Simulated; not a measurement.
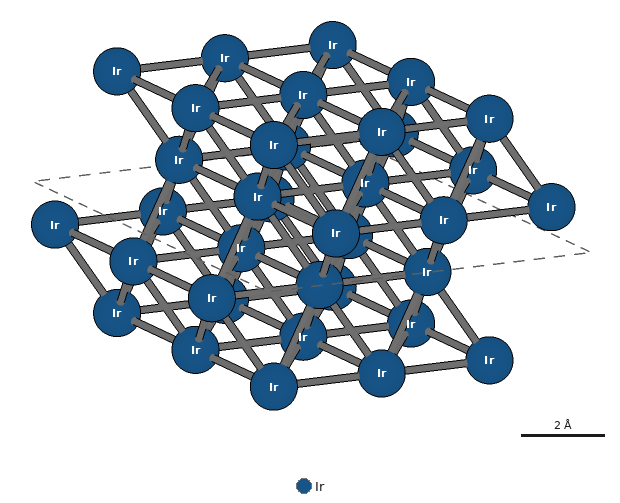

A scan of solid Ir (Fm-3m): the crystal above a cut along the (1 1 1) plane of the conventional cell (between a plane of Ir below and one of Ir above, 2.22 Å apart) is slid rigidly over the whole in-plane cell (a gamma surface). One cut stands in each cell, which starts 13.3 Å high; nothing is relaxed, and the dashed outline marks the cut. The picture shows the perfect crystal around the cut (dashed). The picture is a ball-and-stick view of the layers on both sides of the cut, seen obliquely from above.

Method: DFT PBE, scalar-relativistic, plane waves, PAW. Settings: plane-wave cutoff 420 eV; k-point mesh 20 × 20 × 4; occupations gaussian; smearing width 0.15 eV; no spin polarisation. Energies (free energies at the smearing named) are counted from the cell as listed in its source, which wasn't relaxed.

```xyz
6
Lattice="1.9197 -1.9197 0.0000 1.9197 0.0000 -1.9197 7.6788 7.6788 7.6788" Properties=species:S:1:pos:R:3 pbc="T T T"
Ir    3.8394    0.0000    0.0000
Ir    0.0000    0.0000    0.0000
Ir    3.8394    1.9197    1.9197
Ir    7.6788    3.8394    3.8394
Ir    5.7591    1.9197    3.8394
Ir    7.6788    5.7591    5.7591
```

Give the energy at each point on a grid with rows 0.000, 0.167, 0.333, 0.500, 0.667, 0.833, 1.000 and columns 0.000, 0.167, 0.333, 0.500, 0.667, 0.833, 1.000 (slip along a₁ (fraction); slip along a₂ (fraction)).

Answer. Rows: slip along a₁ (fraction); columns: slip along a₂ (fraction); values in mJ/m².

```csv
,0.000,0.167,0.333,0.500,0.667,0.833,1.000
0.000,0,669,1765,2171,1765,669,0
0.167,669,2105,2887,2887,2105,669,669
0.333,1765,2887,3121,2887,1765,842,1765
0.500,2171,2887,2887,2171,921,921,2171
0.667,1765,2105,1765,921,409,921,1765
0.833,669,669,842,921,921,842,669
1.000,0,669,1765,2171,1765,669,0
```

The corners are the perfect crystal. The highest computed fault energy is 3121 mJ/m² at (0.33, 0.33), and the lowest away from the corners 409 mJ/m² at (0.67, 0.67). Relaxation across the fault would lower these values.

As a map, interpolated between the computed points (dots):

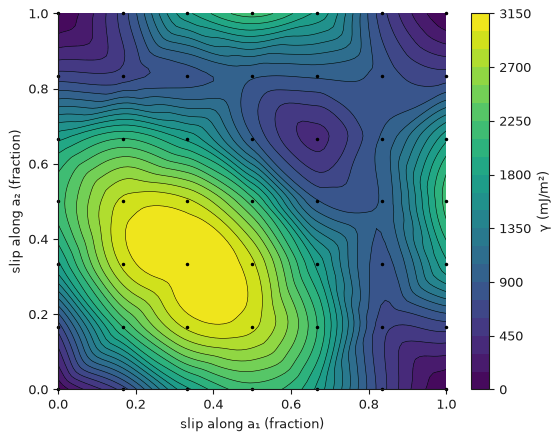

Timing: 10 of the runs behind this (PBE single point; inputs of 6 atoms) took 23 to 59 s of wall time each (median 42 s), on 2 threads of Intel Xeon 6975P-C (Granite Rapids) or virtual AMD Turin (Zen 5). Launch command: `dft run input.yaml --threads 2 --pin off --max-ram 5120MiB --backend cpu --events-out ev --progress --plain --runs-dir out`. The hosts were shared with other jobs. The program was a development build.
